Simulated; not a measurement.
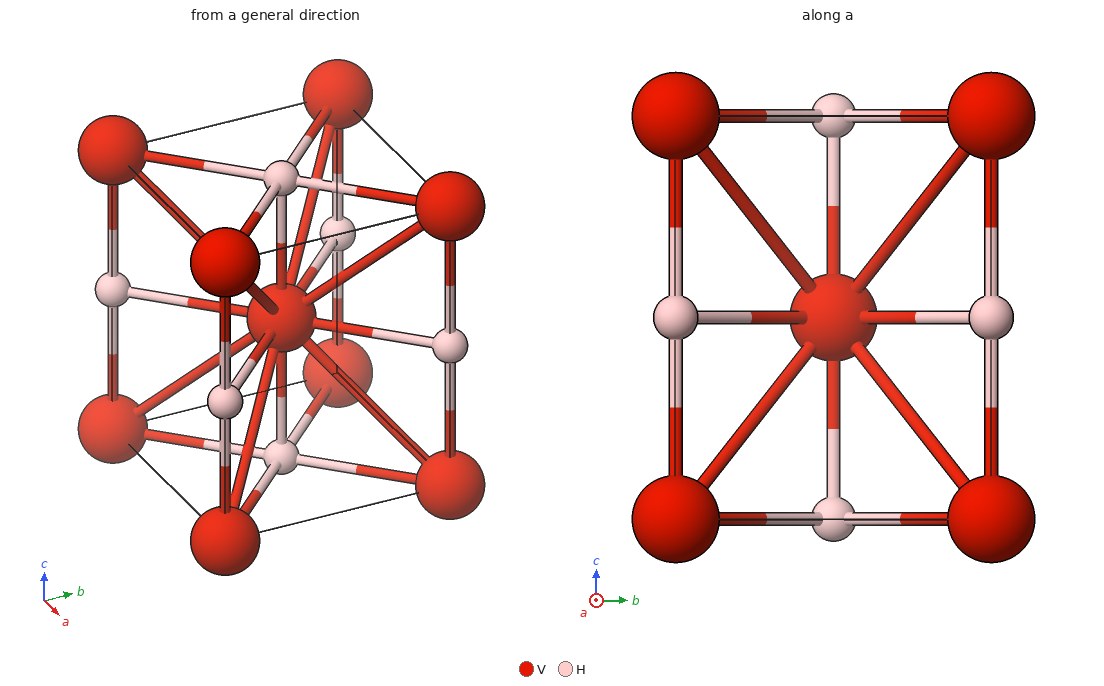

The crystal in a ball-and-stick representation, seen from a general direction and along the a axis. The conventional unit cell is drawn as a box.

Size of the cell: a = 2.889 Å, b = 2.889 Å, c = 3.690 Å, α = 90.00°, β = 90.00°, γ = 90.00°.

Connected in the drawing: H–V up to 2.32 Å, V–V up to 2.82 Å (cut-off distances).

Which compound is drawn?

Answer. VH. The cell holds 2 V, 2 H, counting shared atoms by their share.

What are the crystal system and the lattice centring?

Answer. Body-centred tetragonal.

What space-group symmetry does the structure have?

Answer. I4/mmm (No. 139), with V on 2a and H on 2b.

What are the neighbours of V?

Answer. Each V has eight V and six H (about 2.8 Å to V, 1.8 to 2.0 Å to H). Some metal-metal contacts may not be counted.

Does the bonding give isolated units, chains, sheets or a framework?

Answer. The bonds build a three-dimensional framework.

Provenance: a structure listed in the Materials Project, with elements exchanged, so it need not be a known form of the compound. The geometry comes from a coarse first relaxation with DFT PBE, scalar-relativistic, plane waves, PAW.

Cost: the PBE cell relaxation behind this (2 atoms in its input) took 10 s on one thread (processor not recorded). The program was a development build.
